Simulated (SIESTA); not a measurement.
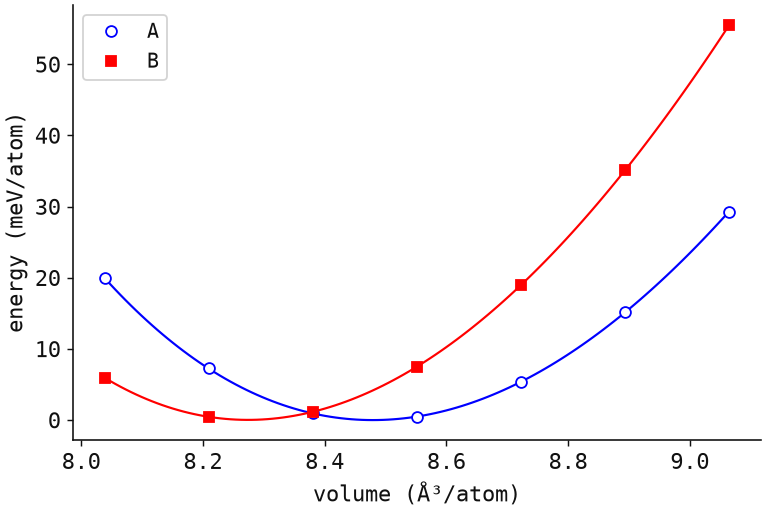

The plot gives the computed energy against volume, with one curve for each functional, for TiB₂ (space group P6/mmm). The labels are replaced by letters. In alphabetical order the cases are: LDA; PBEsol.

Calculation (SIESTA 5.4.2): DFT in numerical atomic orbitals with pseudopotentials, no spin polarisation; energies at scaled volumes of the given cell, shape and fractions fixed, counted from the fit's minimum, third-order Birch-Murnaghan fit. All runs: no spin polarisation.

```csv
setting,value
k mesh,10×10×8
occupations,Fermi–Dirac
smearing width,0.05 eV
potentials,"PseudoDojo 0.4 standard, converted to PSML, two zetas on semicore shells"
```

### Which letter stands for which functional?

A: PBEsol; B: LDA.

Limits of the calculation: mulliken charges mean little with such far-reaching orbitals; the atomic fractions, and in a volume scan the shape, are frozen while scaling, which makes layered, chain and framework solids too stiff.

Timing: 15 of the runs behind this (SIESTA; inputs of 3 atoms) took 1.8 to 20 min of wall time each (median 2.7 min), on one thread of Arm Neoverse V2 or Intel Xeon 6975P-C (Granite Rapids). The hosts were shared, so the times are rough.
